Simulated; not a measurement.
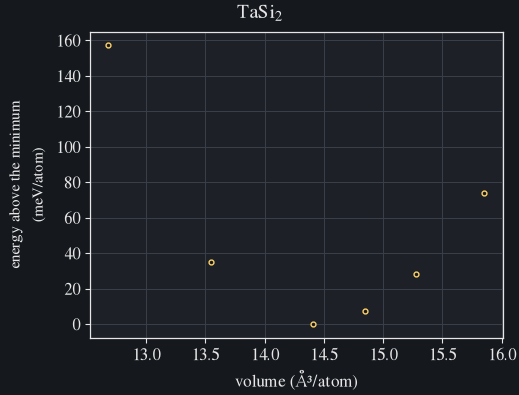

Plotted: energy above the minimum against volume for TaSi₂, space group P6_422 (No. 181).

The given structure:
```
Ta Si
1.0
     4.77997    0.00000    0.00000
    -2.38998    4.13957    0.00000
     0.00000    0.00000    6.55476
Ta Si
3 6
Cartesian
  2.3900 0.0000 0.0000
  1.1950 2.0698 4.3698
  -1.1950 2.0698 2.1849
  0.0000 1.3104 0.0000
  3.6452 0.6552 4.3698
  1.2552 3.4844 2.1849
  2.3900 2.8292 0.0000
  -1.2552 3.4844 4.3698
  1.1348 0.6552 2.1849
```

Method: third-order Birch-Murnaghan fit to density functional energies at scaled volumes of the given relaxed cell, shape and atoms relaxed at each volume; energies count from the fitted minimum; plane waves with PAW datasets, Γ-centred k mesh. Level: r2SCAN, no spin polarisation.

- wave cutoff: 500 eV
- k mesh: 12×12×6
- occupations: Gaussian
- smearing width: 0.1 eV

The points at volume 13.114 Å³/atom and 13.979 Å³/atom are left out of the plot. What values does the calculation give there?

```tsv
volume (Å³/atom)	energy above the minimum (meV/atom)
13.114	83.3
13.979	8.2
```

Wall times with 9 atoms in the input, where recorded: r2SCAN fixed-volume relaxation (7 runs), 38 to 53 s each on 2 threads of AMD EPYC 9R45 (Zen 5); r2SCAN cell relaxation, 9.1 min on 2 threads of AMD EPYC (Zen 3). This isn't a like-for-like benchmark. The hosts were shared, and the program was a development build.
